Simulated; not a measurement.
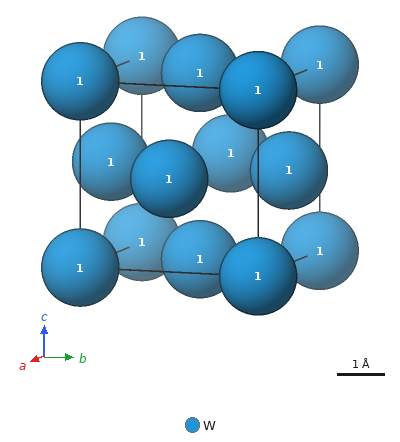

**Figure 1.** The structure (spheres-only view of the cell 4 times as large as that of the calculation, set on its symmetry axes, seen slightly off an axis; atoms are numbered from 1 in the order of the input).

**Run report: W, band-structure calculation**

The run: band-structure calculation of W (1 atom in the cell). Method and program: DFT, PBE, all-electron LAPW, scalar-relativistic, no spin polarisation.

The structure derives from an entry of the Crystallography Open Database. Its volume is 0.96 times that of the source entry. It belongs to a series of runs on one base structure; here: volume scaled by 0.96. Figures and captions count atoms from 1; the log counts them from 0 in places.

**Input file**
```yaml
crystal:
  lattice:
    - [0.0, 2.0025642044, 2.0025642044]
    - [2.0025642044, 0.0, 2.0025642044]
    - [2.0025642044, 2.0025642044, 0.0]
  atoms:
    - { symbol: W, position: [0.0, 0.0, 0.0] }
kpoints:
  mp_grid: { grid: [14, 14, 14] }
  band_path:
    path:
      - [0.0, 0.0, 0.0]
      - [0.5, 0.0, 0.5]
      - [0.625, 0.25, 0.625]
      - [0.375, 0.375, 0.75]
      - [0.0, 0.0, 0.0]
      - [0.5, 0.5, 0.5]
      - [0.5, 0.25, 0.75]
      - [0.5, 0.0, 0.5]
    npoints: 5
scf:
  occupations: { method: fermi_dirac, width: 0.05 }
hamiltonian:
  xc: pbe
  pseudopotentials: { kind: all_electron, lapw: { basis_error: 0.00025 } }
output:
  forces: true
  stress: true
  eigenvalues: true
```

Hardware: 1 thread of Arm Neoverse V1, 112 GiB of memory available, shared host.

Run as:
```bash
dft run input.yaml --threads 1 --pin off --max-ram 3072MiB --backend cpu --events-out ev --progress --plain --runs-dir out
```

**What the program printed**
```
LAPW: plane waves up to 8.954 Å⁻¹, error target 2.5e-4 eV per atom; small_component_spin mean_spin; W in spheres of 1.416 Å, 44 of its electrons in bands, Dirac shells [] (how accurate: hamiltonian.pseudopotentials.lapw.basis_error, Limitations)
Engine: dft, aarch64-unknown-linux-gnu
Pseudopotentials: kind: all_electron
Pseudopotential: W, LAPW, valence charge 44, lapw/all_electron/scalar/gaussian/W, Koelling and Harmon's equation, gaussian nucleus
Functional definition: PBE
  parameter kappa = 0.804
  parameter beta = 0.06672455060314922
  exchange = pbe_x(kappa = kappa, mu = beta*pi^2/3)
  correlation = pbe_c(beta = beta)
Crystal: 1 atoms, lattice volume = 16.062 Å³
Basis set: ecut = 305.4319839951454 eV, 181 PW (Γ), exchange–correlation at level 2
Bands: 27, of which v1, the nominal top of the filled ones, is band 22 counted from 1 (21 counted from 0)
Symmetry: 48 space group operations
Space group: Fm-3m (ITA 225), of the structure as read, at distance tolerance 2.5e-5 Å
k-points: 104 of 2744
Non-local potential: W, projectors of the file, none
Initial density: superposition of atomic densities (chi_scale 0.1, normalization cell)
Initial wavefunctions: plane waves of lowest kinetic energy (no species holds an atomic orbital)
Functional: x = pbe(κ = 0.804, μ = 0.2195149727645171), c = pbe(β = 0.06672455060314922)
iter 1 solved again at ethr=1.79e-4 eV; its pass at ethr=1.00e-1 eV (dr2=7.88e-2 eV) is discarded
SCF iter   1: F=—  HF=-439201.918076 eV  |F-HF|=—  |Δ(HF+E_count)|=         —  Δρ=3.10e-2  dr2=7.93e-2  ethr=1.79e-4  ⟨swp⟩=3.0  Hψ=17309  notcnv=0
preconditioner: auto → Kerker (q_TF=auto, 3.227 Å⁻¹)  [metal: Δε(μ)=0.027 eV  Ē_g=31.334 eV  σ=0.050 eV  W_gap=0.14  n_scr=14 (ndim 8)  ℏωp=47.2 eV  f_vac=0.000  D(μ)=1.22/eV (n_scr^D=14)]
SCF iter   2: F=—  HF=-439201.750095 eV  |F-HF|=—  |Δ(HF+E_count)|=   1.68e-1  Δρ=1.59e-2  dr2=2.52e-2  ethr=1.79e-4  ⟨swp⟩=2.0  Hψ=8737  notcnv=0
SCF iter   3: F=—  HF=-439201.737380 eV  |F-HF|=—  |Δ(HF+E_count)|=   1.27e-2  Δρ=1.02e-2  dr2=1.17e-2  ethr=5.72e-5  ⟨swp⟩=2.0  Hψ=8136  notcnv=0
SCF iter   4: F=—  HF=-439201.733804 eV  |F-HF|=—  |Δ(HF+E_count)|=         —  Δρ=5.79e-3  dr2=4.32e-3  ethr=2.66e-5  ⟨swp⟩=2.0  Hψ=8043  notcnv=0
the basis was enlarged: its passes take 1.4 MiB over the memory plan, 1 of 1 planned eigensolver slots
iter 5 solved again at ethr=7.89e-7 eV; its pass at ethr=9.81e-6 eV (dr2=3.47e-4 eV) is discarded
SCF iter   5: F=—  HF=-439201.733898 eV  |F-HF|=—  |Δ(HF+E_count)|=   9.35e-5  Δρ=1.49e-3  dr2=3.46e-4  ethr=7.89e-7  ⟨swp⟩=2.0  Hψ=13947  notcnv=0
SCF iter   6: F=—  HF=-439201.733934 eV  |F-HF|=—  |Δ(HF+E_count)|=   3.60e-5  Δρ=3.56e-4  dr2=1.72e-5  ethr=7.87e-7  ⟨swp⟩=2.0  Hψ=8243  notcnv=0
SCF iter   7: F=—  HF=-439201.733934 eV  |F-HF|=—  |Δ(HF+E_count)|=   2.33e-7  Δρ=1.01e-4  dr2=1.68e-6  ethr=3.91e-8  ⟨swp⟩=2.0  Hψ=8243  notcnv=0
SCF iter   8: F=-439201.733933 eV  HF=-439201.733933 eV  |F-HF|=1.79e-8  |Δ(HF+E_count)|=   2.27e-7  Δρ=2.46e-5  dr2=8.69e-8  ethr=3.82e-9  ⟨swp⟩=2.0  Hψ=8243  notcnv=0
SCF 1 converged in 8 iterations: F = -439201.733933 eV  dr2 = 8.69e-8
```

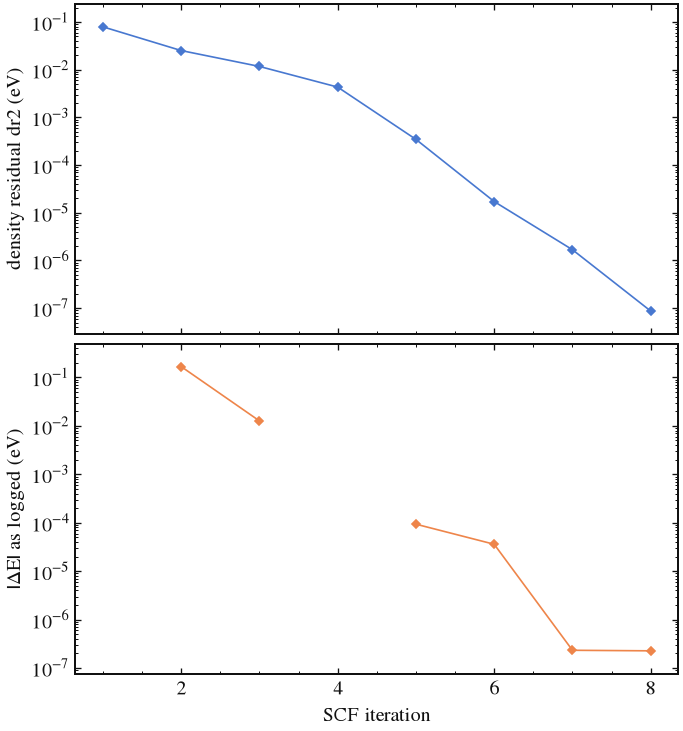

**Figure 2.** Convergence of the self-consistent field: density residual dr2 and size of the energy change against the SCF iteration. The residual falls at every step.

```
NSCF: frozen V_eff on 36 k-points
SCF converged after 8 iterations
Free energy (F): -439201.733933 eV
Harris-Foulkes:  -439201.733933 eV  (|F-HF|=1.79e-8)
Internal energy: -439201.723873 eV  (E = F + TS)
E sigma→0 (E₀):  -439201.728903 eV
Entropy (-TS):   -0.010061 eV (-10.061 meV/atom)
Fermi energy:    28.244486 eV
--- Per-component energies (eV) ---
  E_band       = -4364.575062
  E_kinetic    = 491885.545719
  E_xc         = -8833.377536
  E_electrostatic = -922253.892056  (all electrons and nuclei)
  E_smearing   = -0.010061  (= −TS)
  E_closure    = 0.000000  (closes the sum)
  E_atoms      = -439190.788623  (free atoms, spherical and without spin; not in F)
  Σ components = -439201.733933   (vs F -439201.733933, Δ=0.00e0)
  Basis errors (estimates in eV, not in F): energy 5.4e-5 per atom: plane waves 4.5e-5 (2.2e-5 summed), levels above the bands 2.6e-118, relativity 1.6e-8, radial functions 9.8e-6, core shells 8.2e-9; eigenvalues (radial functions only) 1.2e-6; not estimated: angular momenta, meshes, grids; target (lapw.basis_error) 2.5e-4; muffin-tin radii W 1.416 Å
--- Forces (eV/Å), atoms counted from 1 ---
  atom   1  W     -0.00000000     0.00000000    -0.00000000
  max |Σ_I F_I| component: 3.02e-30 eV/Å
--- Stress (GPa, compression-positive) ---
        7.168659       0.000000       0.000000
        0.000000       7.168659      -0.000000
        0.000000      -0.000000       7.168659
  P = ⅓ Tr σ = 7.1687 GPa (71.687 kbar)
--- Band table (eV; the first three rows and the last of 104) ---
  k-point 0: bands = ["-389.2168", "-389.2168", "-389.2168", "-204.2876", "-204.2876", "-204.2649", "-204.2649", "-204.2649", "-45.2914", "-8.9341", "-8.9341", "-8.9341", "0.5337", "0.5337", "0.5337", "0.5457", "0.5867", "0.5867", "0.5867", "19.1718", "27.6765", "27.6765", "27.6765", "30.9032", "30.9032", "41.0644", "46.3616"]
  k-point 1: bands = ["-389.2168", "-389.2168", "-389.2168", "-204.2876", "-204.2876", "-204.2649", "-204.2649", "-204.2649", "-45.2856", "-8.9998", "-8.9424", "-8.9424", "0.5333", "0.5348", "0.5348", "0.5473", "0.5845", "0.5845", "0.5868", "19.4015", "27.5007", "27.7837", "27.7837", "30.8050", "30.8050", "41.5205", "45.4048"]
  k-point 2: bands = ["-389.2168", "-389.2168", "-389.2168", "-204.2876", "-204.2876", "-204.2649", "-204.2649", "-204.2649", "-45.2694", "-9.1810", "-8.9657", "-8.9657", "0.5322", "0.5379", "0.5379", "0.5520", "0.5787", "0.5787", "0.5870", "20.0472", "27.0923", "28.0305", "28.0305", "30.6359", "30.6359", "42.5588", "44.0142"]
  k-point 103: bands = ["-389.2168", "-389.2168", "-389.2168", "-204.2876", "-204.2876", "-204.2649", "-204.2649", "-204.2648", "-45.1347", "-9.8237", "-9.6658", "-9.3982", "0.5454", "0.5493", "0.5516", "0.5525", "0.5537", "0.5540", "0.5886", "24.2969", "25.5541", "26.9485", "29.8001", "34.2321", "38.6550", "38.7791", "39.6530"]
```

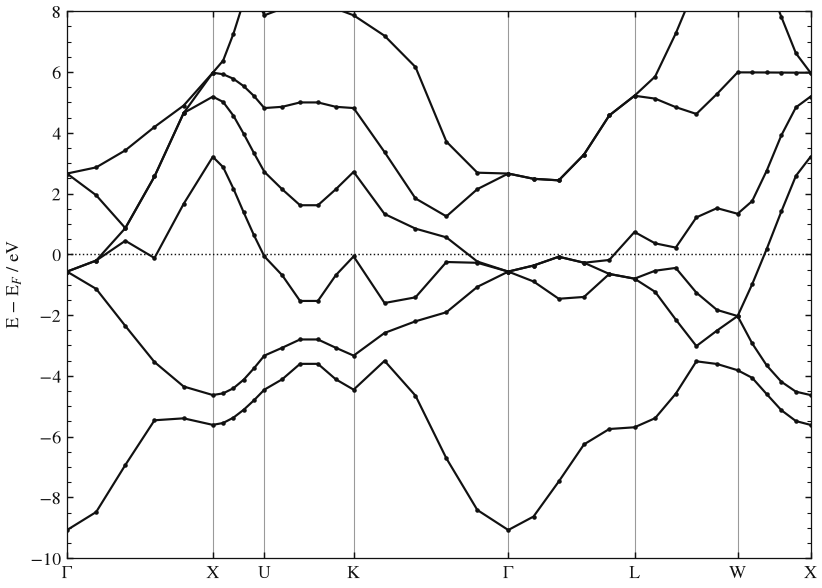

**Figure 3.** Band structure along Γ–X–U–K–Γ–L–W–X, with energies from the Fermi level. Bands cross the Fermi level: a metal at this level of theory.

**Summary**

```tsv
quantity	value
outcome	converged
space group (tolerance 0.01 Å)	Fm-3m (225)
electrons in bands	44
free energy	−439201.7339 eV
Fermi energy	28.244 eV
pressure	7.17 GPa
electronic character	metal
largest force (length of the vector)	under 0.001 eV/Å
wall time	23 s
peak memory	0.37 GiB
```

Spin–orbit coupling is left out, which matters for W. The cell is under a pressure of 7.2 GPa at this level, so it is not at its volume of zero pressure.
